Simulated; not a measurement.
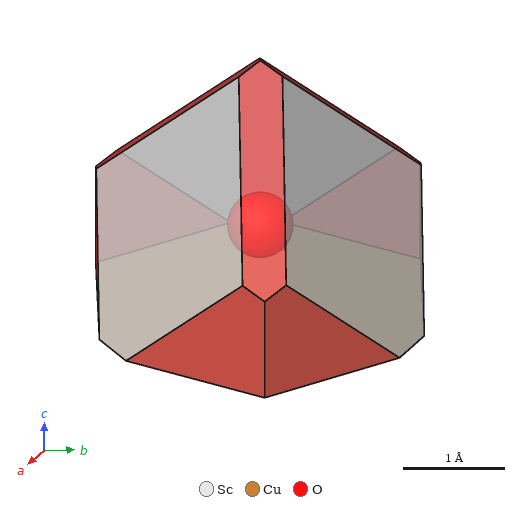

Voronoi cell (the region closer to this atom than to any other), computed from the atomic positions without radii. Central atom: O (6c) in ScCuO2; faces take the colour of the neighbour behind them. Origin: coordinates from a relaxation with DFT PBE+U, scalar-relativistic, plane waves, PAW.

ScCuO2, space group R-3m:H (No. 166), a = 3.237 Å, b = 3.237 Å, c = 17.304 Å, α = 90.00°, β = 90.00°, γ = 120.00°

```
site  Wyckoff       x       y       z
  Sc       3b  0.6667  0.3333  0.8333
  Cu       3a  0.0000  0.0000  0.0000
   O       6c  0.3333  0.6667  0.7743
```

Which neighbours share a face with the central atom?

Answer. 3 Sc (50 % of the solid angle), 1 Cu (26 % of the solid angle) and 9 O (24 % of the solid angle).

What is the volume of this Voronoi cell?

Answer. 12.7 Å³, against a mean of 13.1 Å³ per atom in this structure.

Give the Voronoi index ⟨n3,n4,n5,n6,…⟩ (numbers of faces with 3, 4, 5, 6 … edges).

Answer. 13 faces, index ⟨0,6,3,3,0,0,1⟩.

Cost: the PBE+U cell relaxation behind this (4 atoms in its input) took 19 s of wall time on 2 threads of Arm Neoverse V1, with a peak memory of 0.51 GiB. The host was shared, and the program was a development build.
